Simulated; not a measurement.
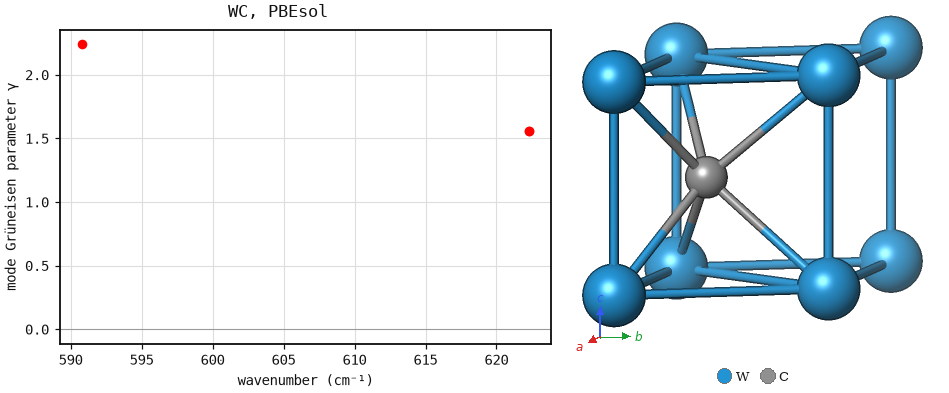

The picture above shows the mode Grüneisen parameters against frequency for WC, space group P-6m2 (No. 187). The cell is drawn beside the plot.

Starting cell:
```
CELL_PARAMETERS angstrom
2.89939 0.00000 0.00000
-1.44970 2.51095 0.00000
0.00000 0.00000 2.82652
ATOMIC_POSITIONS crystal
W 0.00000 0.00000 0.00000
C 0.66667 0.33333 0.50000
```

Calculation: mode Grüneisen parameters, minus d ln(frequency) over d ln(volume), from cells at 0.98 and 1.02 times the rest volume with shape and atoms relaxed, modes matched by rank; plane waves with PAW datasets, Γ-centred k mesh. Level: PBEsol, no spin polarisation.

```json
{"setting": "wave cutoff", "value": "420 eV"}
{"setting": "k mesh", "value": "18×18×14"}
{"setting": "occupations", "value": "Fermi–Dirac"}
{"setting": "smearing width", "value": "0.15 eV"}
{"setting": "phonon method", "value": "linear response"}
{"setting": "q mesh", "value": "1×1×1"}
```

> What range do the mode Grüneisen parameters cover, and does any mode soften under pressure?

They run from 1.56 to 2.24; none is negative, so every mode shown stiffens under compression.

Limits of the calculation: metal sensitive to the k mesh.

Wall times: PBEsol cell relaxation (2 atoms), 17 s; PBEsol fixed-volume relaxation (2 runs, 2 atoms), 17 s each; PBEsol phonon run (3 runs), 38 to 40 s each. They ran on one thread of Intel Xeon 6975P-C (Granite Rapids). Each time covers all that its run computed. The hosts were shared with other jobs. The program was a development build.
